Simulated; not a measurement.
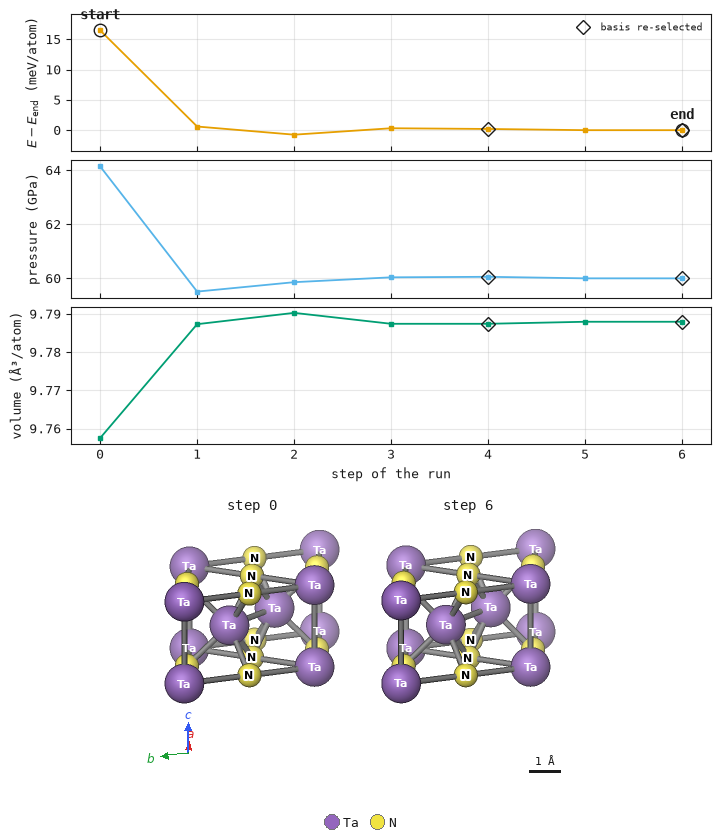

First and last geometry of a relaxation of crystalline TaN (set up in P6/mmm), with the history of the run. Style: ball-and-stick. Shown: the cell of the calculation, from a free direction.

Case: relaxed at 60 GPa.

Level of theory: DFT PBEsol, scalar-relativistic, plane waves, PAW. (plane-wave cutoff 420 eV; k-point mesh 12 × 12 × 12; occupations gaussian; smearing width 0.1 eV; target pressure 60 GPa; no spin polarisation; cell and atoms relaxed; force threshold 0.008 eV/Å; at most 50 steps)

> Read the history and describe the run.

It converged. The atoms keep their places relative to the cell (all moves are under 0.005 Å). The volume changes by +0.3 %, with a = b 4.909 → 4.881 Å (−0.6 %), c 2.806 → 2.847 Å (+1.5 %). Some distances before and after: Ta–Ta 2.806 → 2.847 Å, Ta–Ta 2.834 → 2.818 Å, N–Ta 2.454 → 2.440 Å, N–Ta 1.994 → 2.003 Å. The space group stays P6/mmm (No. 191). Over 4 accepted moves (6 points after the start) the energy falls by 16.5 meV per atom. With the target pressure of 60 GPa, the enthalpy E + pV changes by −5.1 meV per atom. All forces vanish by symmetry, so only the cell relaxes. The pressure goes from 64.14 to 60.00 GPa. At 2 points the geometry stayed and the basis and grid were re-selected for the new cell (energy shift of 0.1 meV per atom at most each time). The run took 3.1 min on 1 thread of Intel(R) Xeon(R) Processor @ 2.50GHz (Skylake/Cascade Lake), with other jobs on the host, peak memory 0.51 GiB.

```tsv
step	E − E(0), meV/atom	pressure, GPa	volume, Å³/atom	note
0	0.00	64.14	9.758	
1	-15.88	59.51	9.787	
2	-17.23	59.86	9.790	
3	-16.16	60.04	9.787	
4	-16.28	60.06	9.787	same geometry, new basis
5	-16.48	60.00	9.788	
6	-16.48	60.00	9.788	same geometry, new basis
```
